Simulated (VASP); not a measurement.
**Energy of RbBr along an even scaling of the cell**

System: RbBr (Fm-3m, 2 atoms in the cell).
Method: Kohn-Sham DFT of a periodic cell, PBE, VASP PAW PBE potentials, recommended, no spin polarisation (VASP 6.6.1).

The 7 runs differ only in the geometry, by an even scaling of the cell at fixed fractional positions. The structure derives from an entry of the Crystallography Open Database.

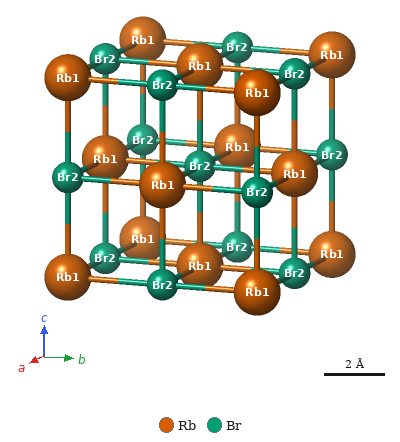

Figure 1. The structure of run 4 (ball-and-stick view of the cell 4 times as large as that of the calculation, set on its symmetry axes, seen slightly off an axis; atoms are numbered from 1 in the order of the input).

## INCAR of run 4
```
SYSTEM = RbBr
PREC = Accurate
ENCUT = 520
EDIFF = 1E-7
ISMEAR = -1
SIGMA = 0.05
LREAL = .FALSE.
LASPH = .TRUE.
NELM = 100
ALGO = Normal
ISIF = 2
LWAVE = .FALSE.
LCHARG = .FALSE.
GGA = PE
NBANDS = 15
```

## KPOINTS of run 4
```
Automatic mesh
0
G
  7 7 7
  0 0 0
```

## POSCAR of run 4
```
RbBr
1.0
    0.0000000000      3.4270000000      3.4270000000
    3.4270000000      0.0000000000      3.4270000000
    3.4270000000      3.4270000000      0.0000000000
Rb Br
1 1
Direct
    0.0000000000      0.0000000000      0.0000000000
    0.5000000000      0.5000000000      0.5000000000
```

Command:
```bash
cat potpaw_PBE.64/Rb_sv/POTCAR potpaw_PBE.64/Br/POTCAR > POTCAR
mpirun -np 1 vasp_std > vasp.out
```

Run 3 has the same physical settings and fractional positions; its lattice vectors (Å) are:
```
   0.000000    3.403999    3.403999
   3.403999    0.000000    3.403999
   3.403999    3.403999    0.000000
```

## Results, with one run withheld

```csv
run,volume per atom (Å³),"free energy per atom, from the lowest run given (meV)",pressure (GPa),gap on the mesh (eV)
1,37.833,32.85,2.23,4.53
2,38.638,22.78,1.78,4.47
3,39.443,?,?,?
4,40.248,8.77,1.03,4.36
5,41.053,4.39,0.71,4.31
6,41.858,1.52,0.43,4.26
7,42.663,0.00,0.18,4.22
```

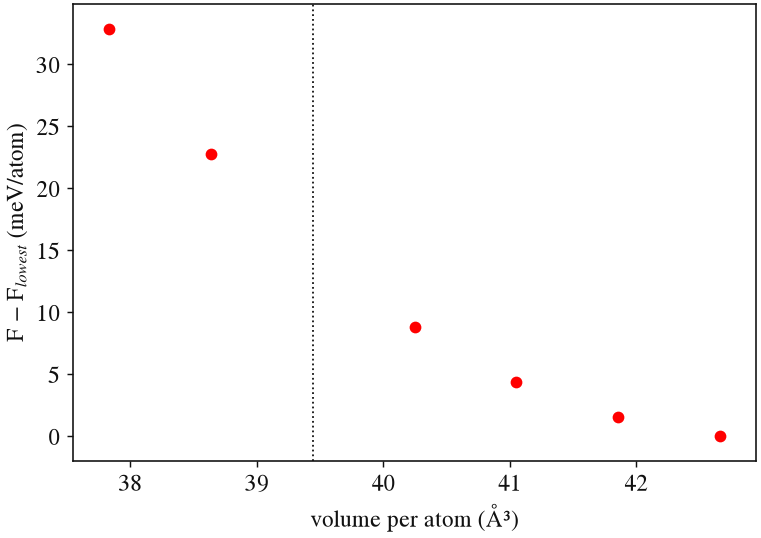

Figure 2. Free energy per atom of the runs given; the dotted line marks run 3.

Fit the runs given and predict run 3.

A cubic polynomial in V^(−2/3) (the Birch–Murnaghan form), fitted to the 6 runs given, misses them by under 0.01 meV per atom. With x = V^(−2/3) − 0.08504 Å⁻², it reads F = 8.2842 + 4443.9 x + 5.8529e+05 x² + 3.3669e+06 x³ (meV per atom). At run 3 it gives 14.83 meV per atom, and the run itself gives 14.83. The slope of the fit gives a pressure −dF/dV of 1.39 GPa there, and the run prints 1.39 GPa. The fit has no minimum inside this range. The gap on the mesh goes, without turning, from 4.53 eV in run 1 to 4.22 eV in run 7; run 3 has 4.41 eV. These are gaps of this functional on this mesh, which can miss the band edges; they aren't the measured gap.

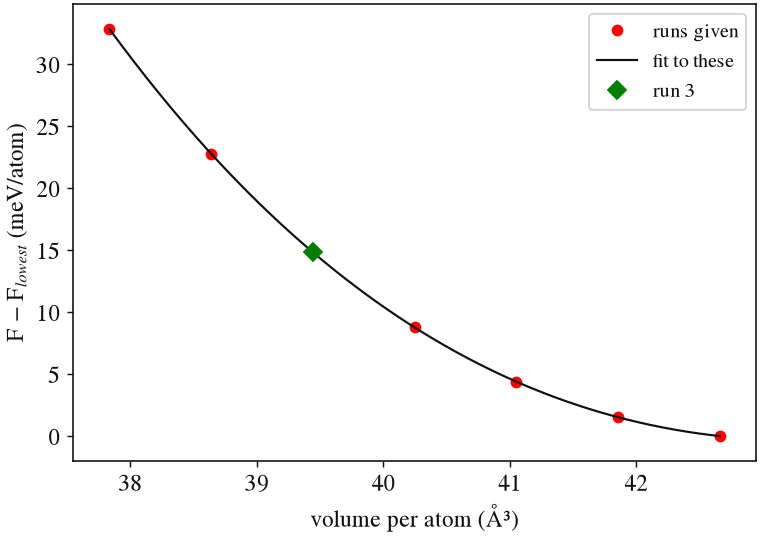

Figure 3. The fit and the withheld run.

## OSZICAR and lines of OUTCAR (run 3)
```
N       E                     dE             d eps       ncg     rms          rms(c)
DAV:   1     0.812309519649E+02    0.81231E+02   -0.64478E+03   600   0.903E+02
DAV:   2    -0.538758258740E+00   -0.81770E+02   -0.74725E+02   858   0.165E+02
DAV:   3    -0.613716526274E+01   -0.55984E+01   -0.55727E+01   776   0.442E+01
DAV:   4    -0.629763969627E+01   -0.16047E+00   -0.16043E+00   927   0.679E+00
DAV:   5    -0.629869363275E+01   -0.10539E-02   -0.10539E-02   776   0.544E-01    0.302E+00
DAV:   6    -0.608862848211E+01    0.21007E+00   -0.25567E-01   768   0.235E+00    0.202E+00
DAV:   7    -0.607315257270E+01    0.15476E-01   -0.12129E-01   810   0.173E+00    0.990E-01
DAV:   8    -0.608440988236E+01   -0.11257E-01   -0.13051E-02   651   0.680E-01    0.104E-01
DAV:   9    -0.608479529840E+01   -0.38542E-03   -0.54233E-04   846   0.121E-01    0.677E-02
DAV:  10    -0.608521657274E+01   -0.42127E-03   -0.56041E-04   628   0.128E-01    0.258E-02
DAV:  11    -0.608521757546E+01   -0.10027E-05   -0.28205E-05   796   0.279E-02    0.606E-03
DAV:  12    -0.608522298547E+01   -0.54100E-05   -0.82324E-06   649   0.181E-02    0.115E-03
DAV:  13    -0.608522320917E+01   -0.22369E-06   -0.29761E-07   811   0.289E-03    0.180E-03
DAV:  14    -0.608522326417E+01   -0.54998E-07   -0.18559E-07   670   0.243E-03
   1 F= -.60852233E+01 E0= -.60852233E+01  d E =-.147150E-10
[... from OUTCAR:]
  free energy    TOTEN  =        -6.08522326 eV
  energy without entropy =       -6.08522326  energy(sigma->0) =       -6.08522326
 E-fermi :  -0.5216     XC(G=0):  -7.3140     alpha+bet : -6.4349
  free  energy   TOTEN  =        -6.0852232642 eV
  energy  without entropy=       -6.0852232642  energy(sigma->0) =       -6.08522326
```

Wall times with 2 atoms in the input: PBE single point, 11 s; PBE equation of state (6 runs), 14 to 23 s each. They ran on one MPI rank of Intel Xeon Platinum 8559C (Emerald Rapids). Each time covers all that its run computed. The hosts were shared with other jobs.
